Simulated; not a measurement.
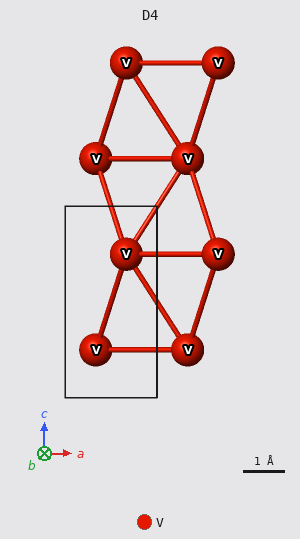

Solid V (set up in P6_3/mmc), relaxed (cell and atoms) with several dispersion corrections. The picture shows the result with D4. A ball-and-stick model of the cell of the calculation, repeated 2 × 1 × 2 with one cell outlined, seen along the b axis.

Computed with an electronic-structure code: PBE, built-in PAW. Settings: plane-wave cutoff 420 eV; k-point mesh 12 × 12 × 6; occupations fermi-dirac; smearing width 0.05 eV; collinear spin; cell and atoms relaxed; force threshold 0.01 eV/Å.

| dispersion correction | volume (Å³/atom) | a (Å) | c (Å) |
| --- | --- | --- | --- |
| D4 | 13.547 | 2.589 | 4.669 |
| none | 13.827 | 2.606 | 4.701 |
| D3(BJ)-ATM | ? | ? | ? |
| D3(BJ) | 13.208 | 2.567 | 4.630 |

**Fill in the missing row.**

With D3(BJ)-ATM the volume falls between D3(BJ) (13.208) and D4 (13.547). The calculation gives 13.334 Å³/atom (a = 2.575 Å, c = 4.644 Å). In order of volume: D3(BJ) < D3(BJ)-ATM < D4 < none; the spread is 4.7 %.

Each member starts from this one structure; whether another phase lies lower wasn't checked.

Limits of the set-up: only the magnetic order of this start and cell was tried (total moment 0.0 μB per cell).

Timing: 4 timed runs behind this (inputs of 2 atoms) took 14 to 19 s of wall time each, on 2 threads of Arm Neoverse V1. For example: PBE cell relaxation, 14 s; PBE+D4 cell relaxation, 18 s; PBE+D3(BJ) cell relaxation, 18 s. Each time covers all that its run computed. The hosts were shared, and the program was a development build.
